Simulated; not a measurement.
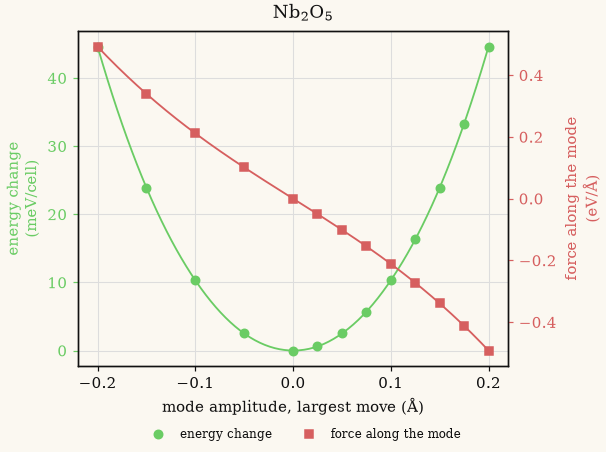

The plot gives the computed energy change and force along the mode against mode amplitude for Nb₂O₅, space group C2/m (No. 12).

Structure:
```yaml
crystal:
  lattice:
    - [6.43409, -1.91020, 0.01018]
    - [6.43409, 1.91020, 0.01018]
    - [-0.05191, 0.00000, 3.95799]
  atoms:
    - { symbol: Nb, position: [0.85338, 0.85338, 0.93762] }
    - { symbol: Nb, position: [0.14662, 0.14662, 0.06238] }
    - { symbol: O, position: [0.85114, 0.85114, 0.48675] }
    - { symbol: O, position: [0.14886, 0.14886, 0.51325] }
    - { symbol: O, position: [0.00000, 0.00000, 0.00000] }
    - { symbol: O, position: [0.68485, 0.68485, 0.00376] }
    - { symbol: O, position: [0.31515, 0.31515, 0.99624] }
```

Displacement pattern for amplitude 1 (x, y, z for each atom, in the order of the cell):
```csv
atom,x,y,z
Nb1,0.00,0.03,0.00
Nb2,0.00,0.03,0.00
O3,0.00,-0.55,0.00
O4,0.00,-0.55,0.00
O5,0.00,1.00,0.00
O6,0.00,-0.11,0.00
O7,0.00,-0.11,0.00
```

How it was computed, with an electronic-structure code: a normal mode of the cell frozen into a crystal at growing amplitude, by plane-wave density functional theory with PAW datasets, free energies less that of the undisturbed cell; scalar-relativistic. Level: PBEsol, no spin polarisation.

```json
{"setting": "wave cutoff", "value": "420 eV"}
{"setting": "k mesh", "value": "8×8×8"}
{"setting": "occupations", "value": "Gaussian"}
{"setting": "smearing width", "value": "0.05 eV"}
{"setting": "k shift", "value": "(0, 0, 0) (mesh steps)"}
{"setting": "start", "value": "relaxed"}
```

The points at mode amplitude −0.15, −0.05, 0.1 and 0.2 follow from computed ones by symmetry.

Question: Does the undistorted structure sit at the bottom of the curve?

Answer: Yes: the energy rises on both sides of the starting structure, which is therefore a minimum along this path.

Question: What does the force along the mode do across the range?

Answer: It falls from 0.4921 eV/Å at mode amplitude −0.200 Å to −0.4921 eV/Å at 0.200 Å, and changes sign near 0.000 Å.

The computed values:

```tsv
mode amplitude, largest move (Å)	energy change (meV/cell)	force along the mode (eV/Å)
-0.200	44.6	0.4921
-0.150	23.9	0.3393
-0.100	10.3	0.2114
-0.050	2.5	0.1011
0.000	0.0	0.0000
0.025	0.6	-0.0499
0.050	2.5	-0.1011
0.075	5.7	-0.1545
0.100	10.3	-0.2114
0.125	16.3	-0.2726
0.150	23.9	-0.3393
0.175	33.3	-0.4121
0.200	44.6	-0.4921
```

Run times: 9 of the runs behind this (PBEsol single point; inputs of 7 atoms) took 21 to 35 s of wall time each (median 28 s), on 2 threads of Intel Xeon at 2.7 GHz. Launch command: `dft run input.yaml --threads 2 --pin off --max-ram 5120MiB --backend cpu --events-out ev --progress --plain --runs-dir out`. The hosts were shared, and the program was a development build.
